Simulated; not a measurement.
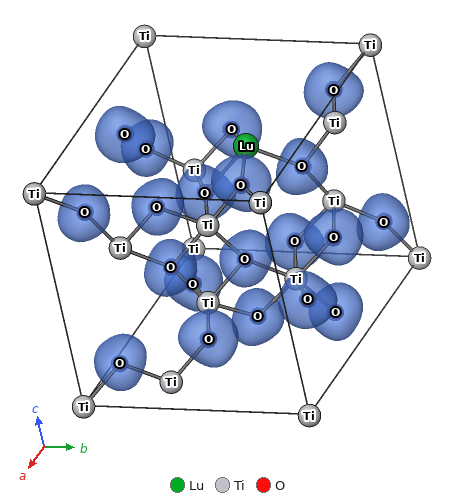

LuTi9O20 (cell with a defect). Isosurface of the electron localisation function at 0.6 (blue), seen at an oblique angle. Core shells and regions of very low density are left out. Sticks mark near contacts.

Spin-polarised.

All numbers below come from an electronic-structure code, DFT PBEsol, scalar-relativistic, plane waves, PAW.

In a PAW calculation such maps are meaningful between the atoms, not at the nuclei.

The calculation's input:

```
crystal:
  lattice:
    - [-5.6531885842, 1.8843961947, -4.7791519191]
    - [-1.8843961947, -5.6531885842, 4.7791519191]
    - [1.8843961947, 5.6531885842, 4.7791519191]
  atoms:
    - { symbol: Lu, position: [0.4, 0.6, 0.8], spin: 0.143 }
    - { symbol: Ti, position: [0.0, 0.0, 0.0] }
    - { symbol: Ti, position: [0.8, 0.2, 0.6] }
    - { symbol: Ti, position: [0.6, 0.4, 0.2] }
    - { symbol: Ti, position: [0.2, 0.8, 0.4] }
    - { symbol: Ti, position: [0.7, 0.55, 0.65] }
    - { symbol: Ti, position: [0.3, 0.95, 0.85] }
    - { symbol: Ti, position: [0.1, 0.15, 0.45] }
    - { symbol: Ti, position: [0.9, 0.35, 0.05] }
    - { symbol: Ti, position: [0.5, 0.75, 0.25] }
    - { symbol: O, position: [0.7, 0.7574304757, 0.8574304757], spin: 0.143 }
    - { symbol: O, position: [0.3, 0.1574304757, 0.0574304757] }
    - { symbol: O, position: [0.1, 0.3574304757, 0.6574304757], spin: 0.143 }
    - { symbol: O, position: [0.9, 0.5574304757, 0.2574304757] }
    - { symbol: O, position: [0.5, 0.9574304757, 0.4574304757] }
    - { symbol: O, position: [0.6, 0.6074304757, 0.4074304757] }
    - { symbol: O, position: [0.2, 0.0074304757, 0.6074304757] }
    - { symbol: O, position: [1.0, 0.2074304757, 0.2074304757] }
    - { symbol: O, position: [0.8, 0.4074304757, 0.8074304757] }
    - { symbol: O, position: [0.4, 0.8074304757, 0.0074304757], spin: 0.143 }
    - { symbol: O, position: [0.7, 0.3425695243, 0.4425695243] }
    - { symbol: O, position: [0.3, 0.7425695243, 0.6425695243], spin: 0.143 }
    - { symbol: O, position: [0.1, 0.9425695243, 0.2425695243] }
    - { symbol: O, position: [0.9, 0.1425695243, 0.8425695243] }
    - { symbol: O, position: [0.5, 0.5425695243, 0.0425695243], spin: 0.143 }
    - { symbol: O, position: [0.4, 0.3925695243, 0.5925695243], spin: 0.143 }
    - { symbol: O, position: [1.0, 0.7925695243, 0.7925695243] }
    - { symbol: O, position: [0.8, 0.9925695243, 0.3925695243] }
    - { symbol: O, position: [0.6, 0.1925695243, 0.9925695243] }
    - { symbol: O, position: [0.2, 0.5925695243, 0.1925695243] }
  host:
    lattice:
      - [-1.8843961947, 1.8843961947, 4.7791519191]
      - [1.8843961947, -1.8843961947, 4.7791519191]
      - [1.8843961947, 1.8843961947, -4.7791519191]
    atoms:
      - { symbol: Ti, position: [0.0, 0.0, 0.0] }
      - { symbol: Ti, position: [0.75, 0.25, 0.5] }
      - { symbol: O, position: [0.9574304757, 0.4574304757, 0.5] }
      - { symbol: O, position: [0.2074304757, 0.2074304757, 0.0] }
      - { symbol: O, position: [0.5425695243, 0.0425695243, 0.5] }
      - { symbol: O, position: [0.7925695243, 0.7925695243, 0.0] }
basis:
  ecutwfc: 420
  xc_grid: 2
kpoints:
  mp_grid: { grid: [2, 2, 2], shift: [0.5, 0.5, 0.5] }
hamiltonian:
  xc: pbesol
scf:
  occupations: { method: gaussian, width: 0.02 }
  lower_state_search: "off"
output:
  forces: true
  stress: false
  eigenvalues: true
  populations: true
  charged_corrections:
    defect_position: [0.4, 0.6, 0.8]
    epsilon: [[61.3778, 0.0, 0.0], [0.0, 61.3778, 0.0], [0.0, 0.0, 29.3022]]
  write_density: true
  write_potential: true
  elf: true
  volumetric_format: npy
magnetization:
  spin_polarized: true
relax:
  adjacent_minimum: "off"
  f_tol: 0.03
  max_steps: 40
```

Run with:

```sh
dft run input.yaml --threads 8 --pin off --max-ram 16384MiB --backend cpu --events-out ev --progress --plain --runs-dir out
```

The fields are those of the run's last geometry, not of the input's.

Describe the localisation domains.

Answer. At this value the surface marks out 20 regions wrapped around O (the valence shell of each), counted in one cell of 30 atoms. Any copies at cell faces, edges or corners count once.

Values along the shortest contacts:
Ti–O (1.86 Å): the ELF peaks at about 0.85 in the valence shell of O, 0.6 Å from its nucleus, and is about 0.25 at the midpoint: no localised pair shows between them. Lu–O (2.08 Å): the ELF peaks at about 0.85 in the valence shell of O, 0.6 Å from its nucleus, and drops to about 0.15 between the two atoms: no shared electron pair shows on this line.

Does the calculation make it a metal, or give it a gap?

Answer. It has no gap at the Fermi level at this level of theory.

The PBEsol relaxation behind this (30 atoms in its input) took 2.8 min of wall time on 8 threads of Arm Neoverse V1, with a peak memory of 1.8 GiB. The machine was shared with other jobs. The program was a development build.
